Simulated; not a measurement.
## Single-point calculation, with input and output: HfN

- system: HfN (2 atoms in the cell)
- method: DFT, PBE, plane waves, PAW, no spin polarisation

The structure derives from an entry of the Crystallography Open Database. Figures and captions count atoms from 1; the log counts them from 0 in places.

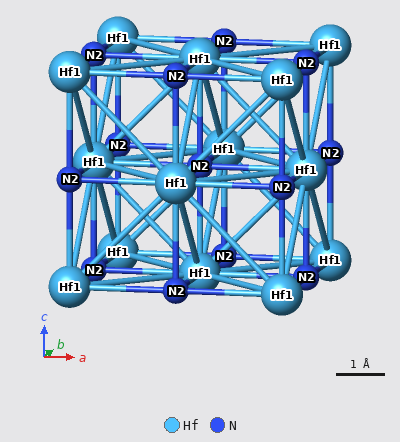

**Figure 1.** The input geometry (ball-and-stick view of the cell 4 times as large as that of the calculation, set on its symmetry axes, seen slightly off an axis; atoms are numbered from 1 in the order of the input). An atom can appear more than once, as a periodic image. Near neighbours in the periodic cell (some may lie outside the picture): Hf has 12 Hf at 3.22 Å and 6 N at 2.27 Å; N has 6 Hf at 2.27 Å.

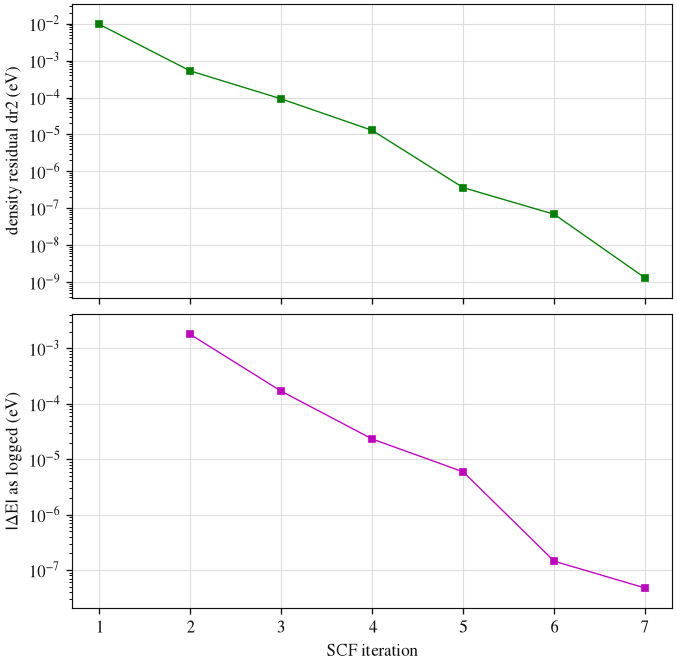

**Figure 2.** Convergence of the self-consistent field: density residual dr2 and size of the energy change against the SCF iteration. The residual falls at every step.

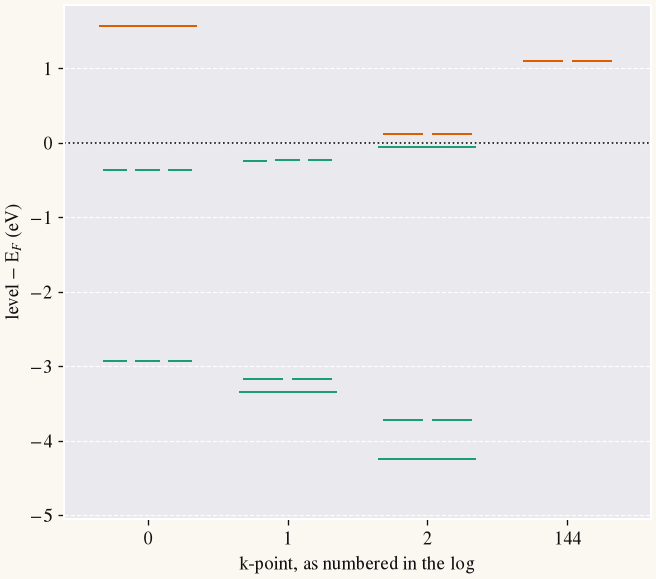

**Figure 3.** Kohn–Sham levels near the Fermi level (dotted) at the few k-points that the log prints; levels within 0.02 eV of each other stand side by side. The system is metallic on the full mesh.

The input and output of the run follow.

### Input
```yaml
crystal:
  lattice:
    - [0.0, 2.2738954488, 2.2738954488]
    - [2.2738954488, 0.0, 2.2738954488]
    - [2.2738954488, 2.2738954488, 0.0]
  atoms:
    - { symbol: Hf, position: [0.0, 0.0, 0.0] }
    - { symbol: "N", position: [0.5, 0.5, 0.5] }
basis:
  ecutwfc: 420
kpoints:
  mp_grid: { grid: [16, 16, 16] }
hamiltonian:
  xc: pbe
scf:
  occupations: { method: gaussian, width: 0.1 }
  eigensolver: { kind: davidson }
output:
  forces: true
  eigenvalues: true
  stress: true
```

Command:
```bash
dft run input.yaml --threads 1 --pin off --max-ram 2560MiB --backend cpu --events-out ev --progress --plain --runs-dir out
```

### The program's output
```
Engine: dft, aarch64-unknown-linux-gnu
Pseudopotentials: kind: paw
Pseudopotential: Hf, paw, valence charge 26, recommended cutoff 420 eV (normal), Hf.paw
Pseudopotential: N, paw, valence charge 5, recommended cutoff 420 eV (normal), N.paw
Functional definition: PBE
  parameter kappa = 0.804
  parameter beta = 0.06672455060314922
  exchange = pbe_x(kappa = kappa, mu = beta*pi^2/3)
  correlation = pbe_c(beta = beta)
Crystal: 2 atoms, lattice volume = 23.515 Å³
Basis set: ecut = 420 eV, 459 PW (Γ), exchange–correlation on 48×48×48 points (8 copies of the dense FFT grid, shifted against one another)
Bands: 20, of which v1, the nominal top of the filled ones, is band 16 counted from 1 (15 counted from 0)
Symmetry: 48 space group operations
Space group: Fm-3m (ITA 225), of the structure as read, at distance tolerance 2.9e-5 Å
k-points: 145 of 4096
Non-local potential: Hf, projectors of the file, l = 0: 3, l = 1: 2, l = 2: 2, l = 3: 3
Non-local potential: N, projectors of the file, l = 0: 2, l = 1: 2, l = 2: 1
PAW form: soft (Blöchl's): semilocal exchange-correlation on the pseudo side does not see the compensation charge
PAW one-centre angular grid: Hf, 590 points (default); XC on 64 Gauss nodes
PAW one-centre angular grid: N, 110 points (default); XC on 64 Gauss nodes
Initial density: superposition of atomic densities (neutral atoms: chi_scale 0, normalization atom), corrected by the library's trained network
Initial wavefunctions: pseudopotential atomic-orbital guess
Functional: x = pbe(κ = 0.804, μ = 0.2195149727645171), c = pbe(β = 0.06672455060314922)
SCF iter   1: F=—  HF=-16108.692779 eV  |F-HF|=—  |Δ(HF+E_count)|=         —  Δρ=5.72e-3  dr2=9.60e-3  ethr=1.77e-3  ⟨swp⟩=5.3  Hψ=10821  notcnv=0
preconditioner: auto → Kerker (q_TF=auto, 2.857 Å⁻¹)  [metal: Δε(μ)=0.010 eV  Ē_g=18.934 eV  σ=0.100 eV  W_gap=0.06  n_scr=14 (ndim 8)  ℏωp=41.2 eV  f_vac=0.000  D(μ)=0.60/eV (n_scr^D=0)]
iter 2 solved again at ethr=1.72e-6 eV; its pass at ethr=3.10e-5 eV (dr2=5.33e-4 eV) is discarded
SCF iter   2: F=—  HF=-16108.690984 eV  |F-HF|=—  |Δ(HF+E_count)|=   1.79e-3  Δρ=1.42e-3  dr2=5.25e-4  ethr=1.72e-6  ⟨swp⟩=3.7  Hψ=11810  notcnv=0
SCF iter   3: F=—  HF=-16108.690815 eV  |F-HF|=—  |Δ(HF+E_count)|=   1.69e-4  Δρ=7.60e-4  dr2=9.20e-5  ethr=1.69e-6  ⟨swp⟩=3.1  Hψ=5898  notcnv=0
SCF iter   4: F=—  HF=-16108.690792 eV  |F-HF|=—  |Δ(HF+E_count)|=   2.32e-5  Δρ=3.47e-4  dr2=1.29e-5  ethr=2.97e-7  ⟨swp⟩=3.1  Hψ=7056  notcnv=0
SCF iter   5: F=—  HF=-16108.690786 eV  |F-HF|=—  |Δ(HF+E_count)|=   5.93e-6  Δρ=6.06e-5  dr2=3.63e-7  ethr=4.15e-8  ⟨swp⟩=3.1  Hψ=6487  notcnv=0
SCF iter   6: F=—  HF=-16108.690786 eV  |F-HF|=—  |Δ(HF+E_count)|=   1.45e-7  Δρ=1.81e-5  dr2=6.91e-8  ethr=1.17e-9  ⟨swp⟩=4.0  Hψ=8038  notcnv=0
SCF iter   7: F=-16108.690786 eV  HF=-16108.690786 eV  |F-HF|=1.28e-8  |Δ(HF+E_count)|=   4.75e-8  Δρ=3.20e-6  dr2=1.30e-9  ethr=2.23e-10  ⟨swp⟩=3.2  Hψ=7302  notcnv=0
the search or the solves at the SCF's close seem to have found levels that the self-consistency loop had missed (the run counts 1). By its estimate they hold under 1e-12 electrons; where the run keeps them, the occupations were computed again with them
SCF 1 converged in 7 iterations: F = -16108.690786 eV  dr2 = 1.30e-9
  Residual-converged pass: ⟨swp⟩=2.3  Hψ=5221  notcnv=0  max |occ|·‖R‖ = 6.6e-6 eV (tolerance 6.7e-6 eV)  dr2=1.28e-9  dr2_onsite=2.04e-8  max |Δocc| = 6.0e-9
  greatest PAW one-centre occupation: 0.998 electrons in one spin orbital (limit 2), on the Hf atom at site 0 (counted from 0), in its partial waves of l = 0
SCF converged after 7 iterations
Free energy (F): -16108.690786 eV
Harris-Foulkes:  -16108.690786 eV  (|F-HF|=1.28e-8)
Internal energy: -16108.687741 eV  (E = F + TS)
E sigma→0 (E₀):  -16108.689263 eV
Entropy (-TS):   -0.003045 eV (-1.522 meV/atom)
Fermi energy:    23.424519 eV
--- Per-component energies (eV) ---
  E_band       = 166.625556
  E_kinetic    = 555.752039
  E_local      = -4775.397503  (includes V_loc(G=0)·N_el)
  E_nonlocal   = -1198.629559
  E_hartree    = 2262.146635
  E_xc         = -361.358348
  E_vxc        = -344.470170  (∫ρ·V_xc dr)
  E_paw        = -7054.430294  (= ΣΔE_a)
  E_vpaw       = 1405.079819  (= ΣTr[D̂ρ^β])
  E_aug_tail   = 0.000097  (compensation charges beyond the density's cutoff)
  E_ewald      = -5536.770808
  E_smearing   = -0.003045  (= −TS)
  E_closure    = -0.000000  (closes the sum)
  Σ components = -16108.690786   (vs F -16108.690786, Δ=0.00e0)
--- Forces (eV/Å), atoms counted from 1 ---
  atom   1  Hf    -0.00000000     0.00000000     0.00000000
  atom   2  N      0.00000000    -0.00000000     0.00000000
  max |Σ_I F_I| component: 1.56e-29 eV/Å
--- Stress (GPa, compression-positive) ---
        0.003414       0.000000       0.000000
        0.000000       0.003414       0.000000
        0.000000      -0.000000       0.003414
  P = ⅓ Tr σ = 0.0034 GPa (0.034 kbar)
--- Band table (eV; the first three rows and the last of 145) ---
  k-point 0: bands = ["-39.3856", "-7.7982", "-7.7982", "-7.7982", "6.0060", "10.6720", "10.6720", "10.6720", "10.7012", "10.7946", "10.7946", "10.7946", "20.4892", "20.4892", "20.4892", "23.0624", "23.0624", "23.0624", "24.9916", "25.3252"]
  k-point 1: bands = ["-39.3835", "-7.8354", "-7.8013", "-7.8013", "6.0906", "10.6730", "10.6751", "10.6751", "10.7030", "10.7920", "10.7920", "10.7947", "20.0797", "20.2534", "20.2534", "23.1774", "23.1962", "23.1962", "25.2877", "25.6232"]
  k-point 2: bands = ["-39.3775", "-7.9398", "-7.8102", "-7.8102", "6.3333", "10.6769", "10.6840", "10.6840", "10.7085", "10.7846", "10.7846", "10.7951", "19.1721", "19.7072", "19.7072", "23.3713", "23.5463", "23.5463", "26.0348", "26.3969"]
  k-point 144: bands = ["-39.3116", "-8.3162", "-8.3162", "-8.1202", "7.6159", "10.7196", "10.7296", "10.7296", "10.7511", "10.7511", "10.7738", "10.8146", "17.3536", "17.9539", "17.9539", "24.5196", "24.5196", "28.7432", "28.7914", "29.3969"]
```

### Key numbers

```json
{"quantity": "outcome", "value": "converged"}
{"quantity": "space group (tolerance 0.01 Å)", "value": "Fm-3m (225)"}
{"quantity": "electrons treated", "value": "31"}
{"quantity": "free energy", "value": "−16108.6908 eV"}
{"quantity": "Fermi energy", "value": "23.425 eV"}
{"quantity": "gap on the k-point mesh", "value": "none (metallic)"}
{"quantity": "pressure", "value": "0.00 GPa"}
{"quantity": "largest force (length of the vector)", "value": "under 0.001 eV/Å"}
{"quantity": "hardware", "value": "1 thread of Arm Neoverse V2, 24 GiB of memory available, shared host"}
{"quantity": "wall time", "value": "4.5 s"}
{"quantity": "peak memory", "value": "0.32 GiB"}
```

Settings noted for this run: scf.eigensolver.kind set to davidson. Spin–orbit coupling is left out, which matters for Hf. The cell holds an odd number of electrons but the run has no spin polarisation.
